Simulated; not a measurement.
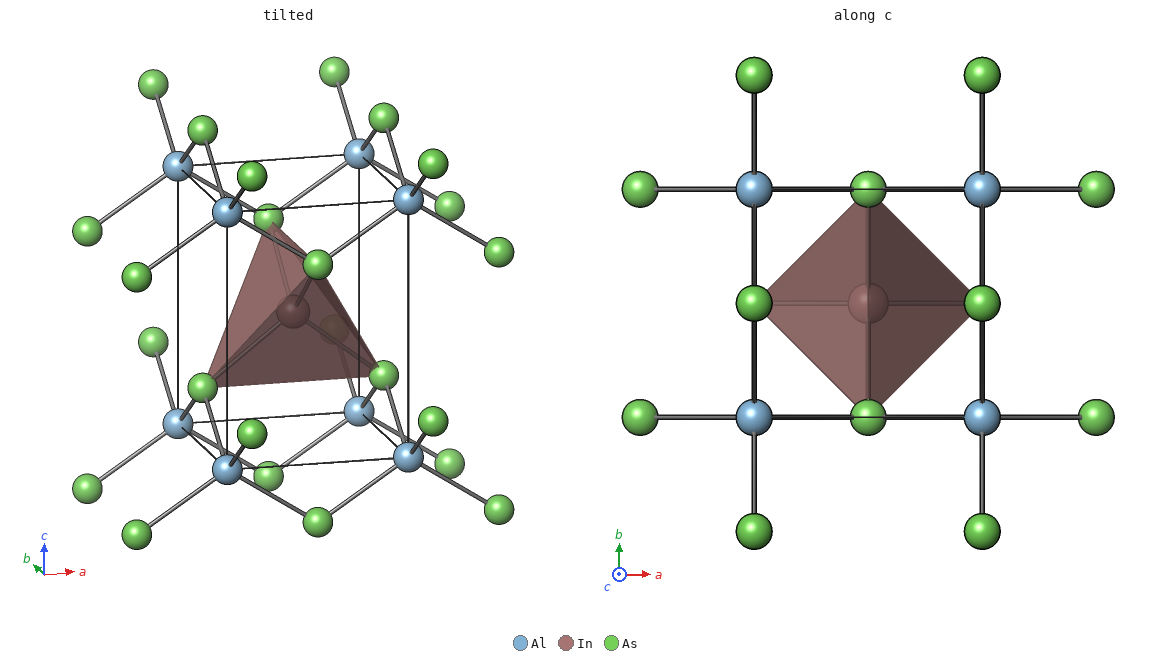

Polyhedral drawing of the structure, looking slightly off an axis and along the c axis. Thin lines show the conventional unit cell, with boundary atoms drawn in all their periodic places. Some neighbours outside the box are added.

AlInAs2, space group P-4m2 (No. 115), a = 4.20 Å, b = 4.20 Å, c = 5.96 Å, α = 90.00°, β = 90.00°, γ = 90.00°.

Results below were computed with DFT PBE, scalar-relativistic, plane waves, PAW; the settings were a cutoff energy of 420 eV, a 10×10×8 mesh of k-points, Gaussian smearing of 0.1 eV, no spin polarisation.

### Classify it as metallic or gapped, with the value.

A semiconductor at this level, with a gap of 0.48 eV on the k-mesh (the true edges may lie between mesh points, so the gap can be somewhat smaller).

The structure comes from a structure listed in the Materials Project, with elements exchanged, so it need not be a known form of the compound. The final geometry of a relaxation with DFT PBE, scalar-relativistic, plane waves, PAW is shown.

Timing: the PBE cell relaxation behind this (4 atoms in its input) took 71 s (wall time) on one thread of Intel Xeon 6975P-C (Granite Rapids), with a peak memory of 0.58 GiB. The host was shared, so the time is rough. The program was a development build.
